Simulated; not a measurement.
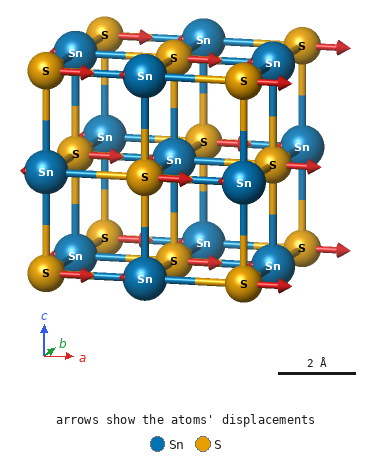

One vibrational mode of solid SnS relaxed at 16 GPa at the zone centre. The red arrows give the relative displacements of the atoms. A ball-and-stick model of the conventional cell (4 times the calculation's cell), seen slightly off an axis. Lengths and directions refer to the drawn axes.

The calculation used DFT PBEsol, scalar-relativistic, plane waves, PAW.

Input
```yaml
crystal:
  lattice:
    - [0.0, 2.7018224205, 2.7018224205]
    - [2.7018224205, 0.0, 2.7018224205]
    - [2.7018224205, 2.7018224205, 0.0]
  atoms:
    - { symbol: Sn, position: [0.5, 0.5, 0.5] }
    - { symbol: S, position: [0.0, 0.0, 0.0] }
basis:
  ecutwfc: 420
kpoints:
  mp_grid: { grid: [12, 12, 12] }
hamiltonian:
  xc: pbesol
scf:
  occupations: { method: fixed }
output:
  eigenvalues: true
phonons:
  method: dfpt
  eigenvectors: true
```

Run as
```bash
dft run input.yaml --threads 1 --pin off --max-ram 3072MiB --backend cpu --events-out ev --progress --plain --runs-dir out
```

Frequencies are those without the non-analytic (LO–TO) term.

**Describe the mode and give its frequency.**

This is the T₁u mode (triply degenerate; one member of the set is drawn) at 166 cm⁻¹, the only optical level, infrared-active by symmetry. The S sublattice moves against the Sn sublattice, along a; it stretches the shortest S–Sn bonds (2.70 Å); the kinetic energy is shared as S 79 %, Sn 21 %.

Run time: a run of the PBEsol phonon calculation behind this took 12 s of wall time on one thread of Intel Xeon 6975P-C (Granite Rapids), with a peak memory of 0.64 GiB. The host was shared, and the program was a development build.
